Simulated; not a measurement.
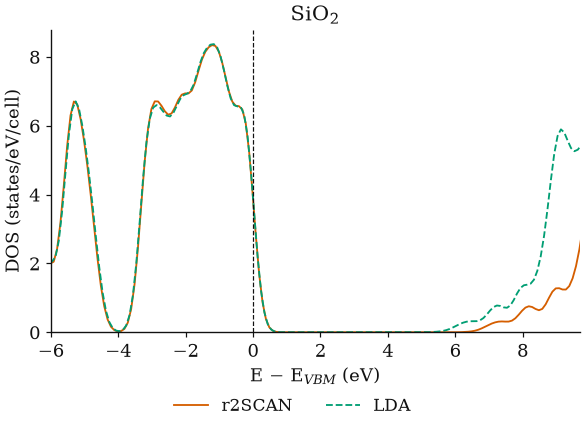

Total densities of states of SiO₂, space group P3_121, 9 atoms in the cell (a = 4.915 Å, c = 5.431 Å (hexagonal axes)), by two methods on the same cell. The DOS curves are built from the levels of the k mesh with Gaussians 0.55 eV wide, which also blur the band edges; ripples of that width can come from the mesh. Each is counted from its own valence-band top.

How do the methods compare?

Answer. r2SCAN gives a gap of 6.60 eV and LDA gives a gap of 5.71 eV.

Settings. r2SCAN: built-in PAW, no spin polarisation, no spin-orbit coupling, 6×6×5 k mesh, 500 eV cutoff, Fermi-Dirac smearing of 0.05 eV. LDA: built-in PAW, no spin polarisation, no spin-orbit coupling, 6×6×5 k mesh, 420 eV cutoff, Fermi-Dirac smearing of 0.05 eV.

Gaps are the smallest over all k points computed. The PAW data sets were made with another functional. LDA, GGA and most meta-GGA functionals understate gaps.

Wall times with 9 atoms in the input: LDA band structure, 18 s; r2SCAN band structure, 29 s. They ran on 4 threads of Arm Neoverse V2. This isn't a like-for-like benchmark. The hosts were shared with other jobs. The program was a development build.
